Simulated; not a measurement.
# Calculations on HgBr

### Relaxation

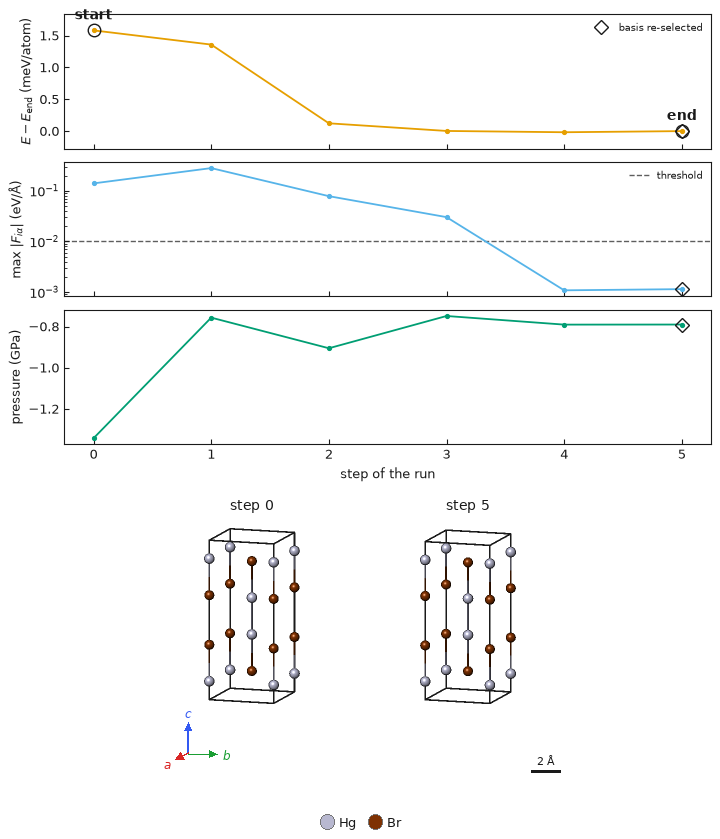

First and last geometry of a relaxation of a crystal of HgBr (set up in I4/mmm), with the history of the run. A ball-and-stick model of the conventional cell (2 times the calculation's cell), seen slightly off an axis. Lengths and directions refer to the drawn axes.

Case: volume × 1.06, shape and atoms relaxed.

The calculation used an electronic-structure code, DFT PBE+D3(BJ), scalar-relativistic, plane waves, PAW.

Input
```yaml
crystal:
  lattice:
    - [-2.3812319188, 2.3812319188, 5.7008165485]
    - [2.3812319188, -2.3812319188, 5.7008165485]
    - [2.3812319188, 2.3812319188, -5.7008165485]
  atoms:
    - { symbol: Hg, position: [0.1154511486, 0.1154511486, 0.0] }
    - { symbol: Hg, position: [0.8845488514, 0.8845488514, 0.0] }
    - { symbol: Br, position: [0.344647161, 0.344647161, 0.0] }
    - { symbol: Br, position: [0.655352839, 0.655352839, 0.0] }
basis:
  ecutwfc: 420
kpoints:
  mp_grid: { grid: [8, 8, 8] }
hamiltonian:
  xc: pbe
  dispersion: d3bj
scf:
  occupations: { method: gaussian, width: 0.02 }
output:
  forces: true
  stress: true
  eigenvalues: true
relax:
  adjacent_minimum: "off"
  f_tol: 0.01
  max_steps: 30
  cell: { stress_tol: 0.1, fix: [volume] }
```

Launched with:
```bash
dft run input.yaml --threads 1 --pin off --max-ram 2560MiB --backend cpu --events-out ev --progress --plain --runs-dir out
```

What do the curves and the structures tell?

Answer. It converged. After 4 accepted moves (5 points after the start) the energy has fallen by 1.6 meV per atom. The largest force component goes from 0.14 to 0.0011 eV/Å. Pressure: −1.34 GPa at the start and −0.79 GPa at the end. The SCF was repeated once at an unchanged geometry on a basis and grid sized afresh for the cell, which shifted the energy by less than 0.05 meV per atom at most. The largest moves relative to the cell, 0.009 Å, are those of Br3 and Br4. Br3 goes along −c. Hg stays in place. The drawn cell changes at constant volume: a = b 4.762 → 4.783 Å (+0.4 %), c 11.402 → 11.303 Å (−0.9 %). Some distances before and after: Hg1–Br3 2.613 → 2.582 Å, Hg1–Hg2 2.633 → 2.610 Å. The space group stays I4/mmm (No. 139).

### Relaxation

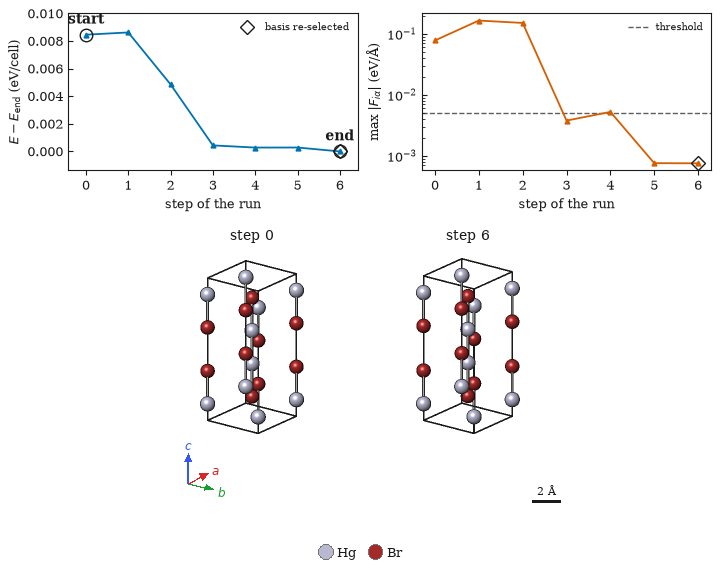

First and last geometry of a relaxation of crystalline HgBr (set up in I4/mmm), with the history of the run. A ball-and-stick model of the conventional cell (2 times the calculation's cell), seen from a free direction. Lengths and directions refer to the drawn axes.

Method: DFT PBE+D3(BJ), scalar-relativistic, plane waves, PAW.

The input:
```yaml
crystal:
  lattice:
    - [-2.33, 2.33, 5.56]
    - [2.33, -2.33, 5.56]
    - [2.33, 2.33, -5.56]
  atoms:
    - { symbol: Hg, position: [0.116, 0.116, 0.0] }
    - { symbol: Hg, position: [0.884, 0.884, 0.0] }
    - { symbol: Br, position: [0.347, 0.347, 0.0] }
    - { symbol: Br, position: [0.653, 0.653, 0.0] }
basis:
  ecutwfc: 420
kpoints:
  mp_grid: { grid: [8, 8, 8] }
hamiltonian:
  xc: pbe
  dispersion: d3bj
scf:
  occupations: { method: gaussian, width: 0.02 }
output:
  forces: true
  stress: true
  eigenvalues: true
relax:
  adjacent_minimum: "off"
  f_tol: 0.005
  max_steps: 80
  cell: { stress_tol: 0.05 }
```

Run as
```bash
dft run input.yaml --threads 1 --pin off --max-ram 2560MiB --backend cpu --events-out ev --progress --plain --runs-dir out
```

Q: What do the curves and the structures tell?

A: It converged. The energy falls by 8.5 meV per cell of the calculation in 5 accepted moves (6 points after the start). Largest force component: 0.078 eV/Å at the start, 0.00076 eV/Å at the end. The pressure goes from 0.77 to 0.00 GPa. At 1 point the geometry stayed and the basis and grid were re-selected for the new cell (energy shift of 0.3 meV per cell of the calculation at most each time). The largest moves relative to the cell, 0.018 Å, are those of Br3 and Br4. Br4 goes along +c. Largest moves by element: Br 0.018 Å, Hg 0.006 Å. Cell: a = b 4.660 → 4.650 Å (−0.2 %), c 11.120 → 11.282 Å (+1.5 %). Volume +1.0 %. Some distances before and after: Hg1–Br3 2.569 → 2.595 Å, Hg1–Hg2 2.580 → 2.604 Å. The space group stays I4/mmm (No. 139).

### A change

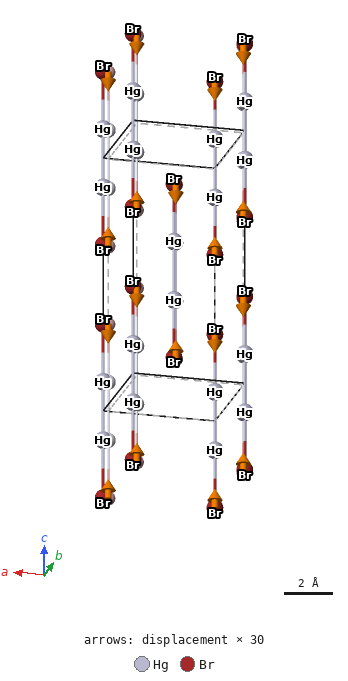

A crystal of HgBr (set up in I4/mmm), drawn pale, and a changed version of it, drawn solid. The orange arrows show how the atoms are displaced (without the part that the change of the cell carries along), magnified 30 times. Style: ball-and-stick. Shown: the conventional cell (2 times the calculation's cell), from a free direction. Lengths and directions refer to the drawn axes.

Level of theory: DFT PBE+D3(BJ), scalar-relativistic, plane waves, PAW. Settings: plane-wave cutoff 420 eV; k-point mesh 8 × 8 × 8; occupations gaussian; smearing width 0.02 eV; no spin polarisation.

What was done to the structure, and with what result?

Answer. The volume is changed by +10.0 %. The cell's shape and the atoms are relaxed at that volume. Cell: a = b 4.650 → 4.870 Å (+4.7 %), c 11.282 → 11.314 Å (+0.3 %). Volume +10.0 %. The largest moves relative to the cell, 0.029 Å, are those of Br atoms. Hg stays in place. Some distances before and after: Br–Hg 2.595 → 2.573 Å, Hg–Hg 2.604 → 2.612 Å. The space group stays I4/mmm (No. 139). Energy change: +12.3 meV per atom. Pressure: 0.0 GPa before, −1.1 GPa after.

Wall time of the runs with 4 atoms in the input: PBE+D3(BJ) fixed-volume relaxation (2 runs), 51 to 58 s each; PBE+D3(BJ) cell relaxation, 63 s. They ran on one thread of Arm Neoverse V2. The times give a sense of scale, and aren't a controlled comparison. The hosts were shared, and the program was a development build.
